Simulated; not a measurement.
Take the following structure.

```yaml
crystal:
  lattice:
    - [2.74795, 0.00000, 0.00000]
    - [-1.37398, 2.37980, 0.00000]
    - [0.00000, 0.00000, 4.45285]
  atoms:
    - { symbol: Ir, position: [0.33333, 0.66667, 0.25000] }
    - { symbol: Ir, position: [0.66667, 0.33333, 0.75000] }
```

**Describe what this structure looks like.**

The element is iridium. The atoms follow space group P6_3/mmc (No. 194); the Bravais lattice is primitive hexagonal. In terms of structure types, this is hexagonal close-packed (Mg type). The cell holds two atoms. About every Ir there are twelve Ir in an anticuboctahedral arrangement at 2.73 to 2.75 Å. The bonds build a three-dimensional framework.

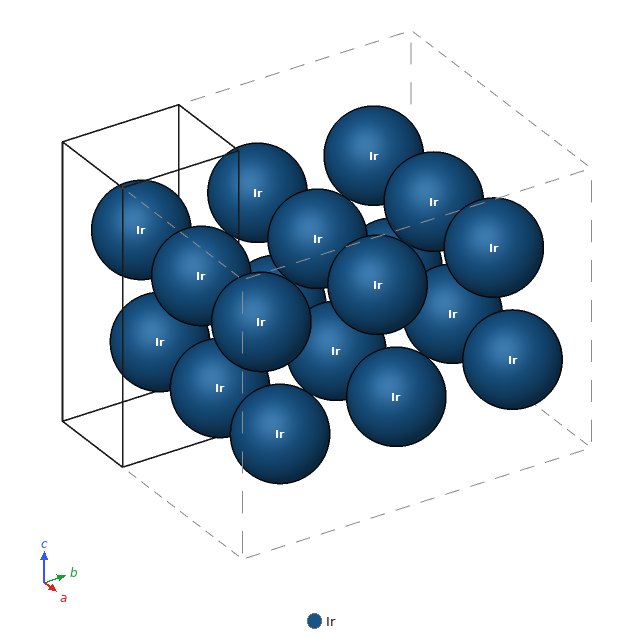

Crystal structure, spheres-only style, seen slightly off an axis. A 3×3×1 array of cells is drawn; the conventional unit cell has the solid edges. Colours: iridium blue.

The structure was taken from a structure listed in the Materials Project, with elements exchanged, so it need not be a known form of the compound. This is the structure after a relaxation with DFT PBE, scalar-relativistic, plane waves, PAW.

A run of the PBE cell relaxation behind this (2 atoms in its input) needed 14 s of wall time on one thread of Intel Xeon 6975P-C (Granite Rapids), with a peak memory of 0.46 GiB. Launch command: `dft run input.yaml --threads 1 --pin off --max-ram 2560MiB --backend cpu --events-out ev --progress --plain --runs-dir out`. The host was shared, so the time is rough. The program was a development build.
